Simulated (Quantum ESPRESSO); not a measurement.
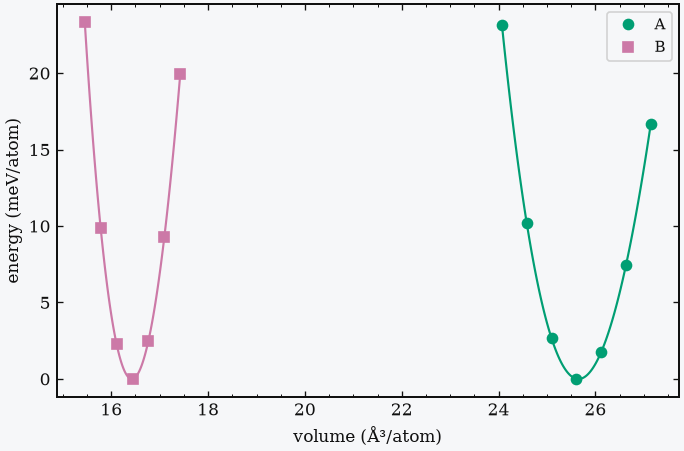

The figure compares two calculations of the energy against volume, each curve from its own zero. The first is for LaSe, space group Pm-3m (No. 221).

The cell holds 2 atoms.

Calculation (Quantum ESPRESSO 7.5): plane-wave DFT, no spin polarisation; energies at scaled volumes of the given cell, shape and fractions fixed, counted from the fit's minimum, third-order Birch-Murnaghan fit. Level: PBE.

```
       setting                    value
        k mesh                    7×7×7
   occupations              Fermi–Dirac
smearing width                  0.05 eV
    potentials  SSSP 1.3 efficiency PBE
   wave cutoff                 748.3 eV
density cutoff                  5987 eV
```

In the second, La is replaced by Ti on all its sites, which gives TiSe in the same structure. The second calculation uses k mesh 8×8×8.

### Which of A and B is the second calculation, and what did the change do?

B. The equilibrium volume falls from 25.65 to 16.43 Å³/atom (−36 %) and the bulk modulus rises from 68.0 to 116.6 GPa (+71 %).

V0 and the bulk modulus come from third-order Birch–Murnaghan fits.

Time and hardware: of two timed runs behind this (PBE equation of state; inputs of 2 atoms), the shorter needed 2.1 min of wall time and the longer 10 min, on one thread of Arm Neoverse V1. Launch command: `OMP_NUM_THREADS=1 pw.x -in pw.in > pw.out`. The hosts were shared with other jobs.
